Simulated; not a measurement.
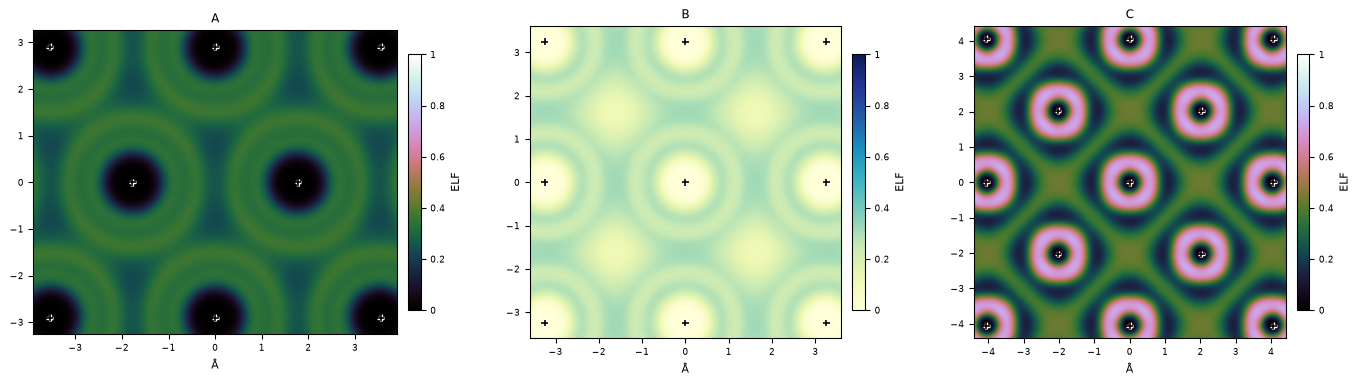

The electron localisation function of 3 systems, each on a plane through atoms (crosses mark nuclei in the plane).

All numbers below come from Kohn-Sham DFT of a periodic cell, HSE06, built-in PAW.

System 1: Sn, the (101̄) plane of the conventional cell. Space group Immm; a cell that goes back to a database of computed crystals (as listed there, or changed since), not necessarily the ambient phase.

```xyz
2
Lattice="3.4531 0.0000 0.0000 0.0000 3.5511 0.0000 0.0000 0.0000 4.6767" Properties=species:S:1:pos:R:3 pbc="T T T"
Sn    0.0000    0.0000    0.0000
Sn    1.7265    1.7755    2.3383
```

System 2: In, the (001) plane of the conventional cell. Space group I4/mmm.

```cif
data_structure
_symmetry_space_group_name_H-M 'P 1'
_symmetry_Int_Tables_number 1
_cell_length_a 3.2509
_cell_length_b 3.2509
_cell_length_c 4.9474
_cell_angle_alpha 90.000
_cell_angle_beta 90.000
_cell_angle_gamma 90.000
_cell_volume 52.29
loop_
_atom_site_label
_atom_site_type_symbol
_atom_site_fract_x
_atom_site_fract_y
_atom_site_fract_z
_atom_site_occupancy
In1 In 0.00000 0.00000 0.00000 1
In2 In 0.50000 0.50000 0.50000 1
```

System 3: W, the (001) plane of the conventional cell. Space group Fm-3m; computed pressure about −9 GPa in this cell.

```cif
data_structure
_symmetry_space_group_name_H-M 'P 1'
_symmetry_Int_Tables_number 1
_cell_length_a 4.0600
_cell_length_b 4.0600
_cell_length_c 4.0600
_cell_angle_alpha 90.000
_cell_angle_beta 90.000
_cell_angle_gamma 90.000
_cell_volume 66.92
loop_
_atom_site_label
_atom_site_type_symbol
_atom_site_fract_x
_atom_site_fract_y
_atom_site_fract_z
_atom_site_occupancy
W1 W 0.00000 0.00000 0.00000 1
W2 W 0.50000 0.50000 0.00000 1
W3 W 0.50000 0.00000 0.50000 1
W4 W 0.00000 0.50000 0.50000 1
```

**Match each panel to its system.**

Panel A is system 1, Sn: the plane holds Sn. Sn–Sn (3.41 Å): the ELF is about 0.30 at the midpoint. Panel B is system 2, In: the plane holds In. In–In (3.25 Å): the ELF is about 0.30 at the midpoint (no shared electron pair shows on this line). Panel C is system 3, W: the plane holds W. W–W (2.87 Å): the ELF is about 0.35 at the midpoint.

Run times: 3 timed runs behind this (HSE06 band structure) needed 32 s to 1.9 min of wall time each, on 2 threads of AMD EPYC 7R13 (Zen 3) or Arm Neoverse V1, plus one NVIDIA H100 GPU for 2 of the runs. Launch command of the longest: `dft run input.yaml --threads 2 --pin off --max-ram 5632MiB --backend cpu --events-out ev --progress --plain --runs-dir out`. The hosts were shared, so the times are rough. The program was a development build.
